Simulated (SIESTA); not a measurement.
## Energy of GaAs along an even scaling of the cell

System: GaAs (Pmm2, 2 atoms in the cell).
Method: Kohn-Sham DFT of a periodic cell, PBE, PseudoDojo 0.4 standard, converted to PSML, no spin polarisation (SIESTA 5.4.2).

The 7 runs differ only in the geometry, by an even scaling of the cell at fixed fractional positions. The structure derives from a Materials Project entry.

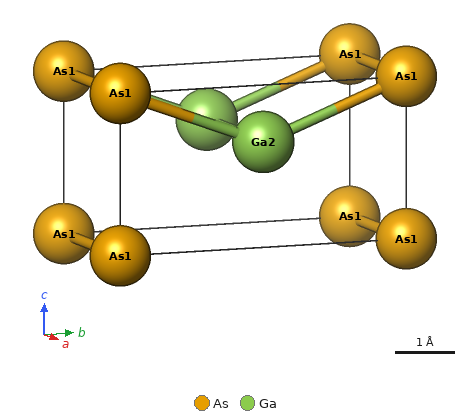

Figure 1. The structure of run 4 (ball-and-stick view of the cell of the calculation, seen slightly off an axis; atoms are numbered from 1 in the order of the input).

### Input of run 4
```
SystemName                      GaAs
SystemLabel                     GaAs
NumberOfSpecies                 2
NumberOfAtoms                   2
%block ChemicalSpeciesLabel
  1  33 As
  2  31 Ga
%endblock ChemicalSpeciesLabel

LatticeConstant                 1.0 Ang
%block LatticeVectors
     2.6750630000     0.0000000000     0.0000000000
     0.0000000000     5.2694780000     0.0000000000
     0.0000000000     0.0000000000     2.8221000000
%endblock LatticeVectors
AtomicCoordinatesFormat         Fractional
%block AtomicCoordinatesAndAtomicSpecies
     0.0000000000     0.0000000000     0.0006130000  1  As
     0.0000000000     0.5000000000     0.6493870000  2  Ga
%endblock AtomicCoordinatesAndAtomicSpecies

%block kgrid.MonkhorstPack
   10   0   0  0.0
    0   5   0  0.0
    0   0   9  0.0
%endblock kgrid.MonkhorstPack
XC.Functional                   GGA
XC.Authors                      PBE
PAO.BasisSize                   DZP
PAO.EnergyShift                 0.002 Ry
Mesh.Cutoff                     800 Ry
OccupationFunction              FD
ElectronicTemperature           0.05 eV
MaxSCFIterations                120
SCF.MustConverge                false
SCF.Mixer.Method                Pulay
SCF.Mixer.Weight                0.25
SCF.Mixer.History               8
SCF.DM.Tolerance                5.0e-05
SCF.H.Tolerance                 1.0e-03 eV
WriteForces                     true
Charge.Mulliken                 end
Charge.Hirshfeld                end
Charge.Voronoi                  end
SaveRho                         true
SaveElectrostaticPotential      true
%block PAO.Basis
  Ga 4
  n=4 0 2
    6.858 0.000
  n=4 1 2
    9.500 0.000
  n=3 2 1
    3.752
  n=4 2 1
    9.500
%endblock PAO.Basis
```

Command:
```bash
siesta < GaAs.fdf > GaAs.out 2>&1
```

Run 6 has the same physical settings and fractional positions; its lattice vectors (Å) are:
```
   2.710265    0.000000    0.000000
   0.000000    5.338821    0.000000
   0.000000    0.000000    2.859237
```

### Results, with one run withheld

```csv
run,volume per atom (Å³),"free energy per atom, from the lowest run given (meV)",pressure (GPa)
1,18.697,46.77,7.93
2,19.095,29.42,6.10
3,19.493,16.36,4.46
4,19.890,7.27,2.92
5,20.288,1.82,1.56
6,20.686,?,?
7,21.084,0.00,−0.74
```

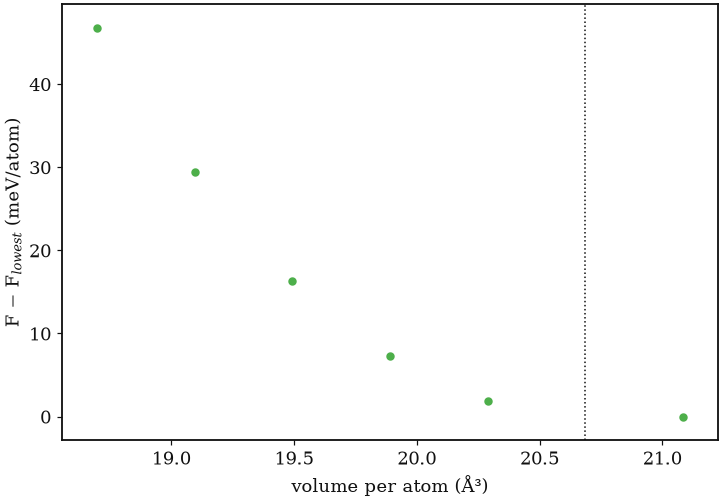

Figure 2. Free energy per atom of the runs given; the dotted line marks run 6.

Estimate the energy of run 6 from the others.

A cubic polynomial in V^(−2/3) (the Birch–Murnaghan form), fitted to the 6 runs given, misses them by at most 0.04 meV per atom. With x = V^(−2/3) − 0.13695 Å⁻², it reads F = 10.488 + 4718.9 x + 5.0224e+05 x² + 7.2503e+05 x³ (meV per atom). At run 6 it gives −0.55 meV per atom, and the run itself gives −0.51. The slope of the fit gives a pressure −dF/dV of 0.34 GPa there, and the run prints 0.36 GPa. The fit has its minimum at 20.803 Å³ per atom, where V d²F/dV² gives 58.9 GPa. Cell shape and fractional positions are held, so this is the stiffness under even scaling; the relaxed bulk modulus wasn't computed.

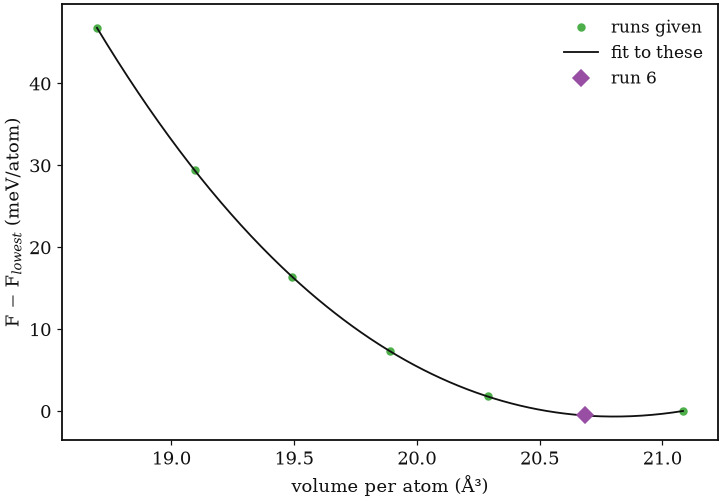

Figure 3. The fit and the withheld run.

### Some lines of the output (run 6)
```
[...]
outcell: Cell volume (Ang**3)        :     41.3721
stepf: Fermi-Dirac step function
siesta: Etot    =     -4966.192706
siesta: FreeEng =     -4966.200373
        iscf     Eharris(eV)        E_KS(eV)     FreeEng(eV)     dDmax    Ef(eV) dHmax(eV)
siesta: E_KS(eV) =            -4966.2272
siesta: E_KS - E_eggbox =     -4966.2272
siesta: Etot    =     -4966.227250
siesta: FreeEng =     -4966.234770
siesta:         Fermi =      -4.872516
siesta: Cell volume =         41.372079 Ang**3
    Orbital volume contribution        =           2.914742 eV
```

Notes: Points of doubt noted for this run: mulliken charges of long orbitals. With a small basis of atomic orbitals these values can differ much from converged plane-wave results.

Timing: 7 timed runs behind this (PBE single point; inputs of 2 atoms) took 78 to 94 s of wall time each (median 85 s), on one thread of Arm Neoverse V2. The hosts were shared with other jobs.
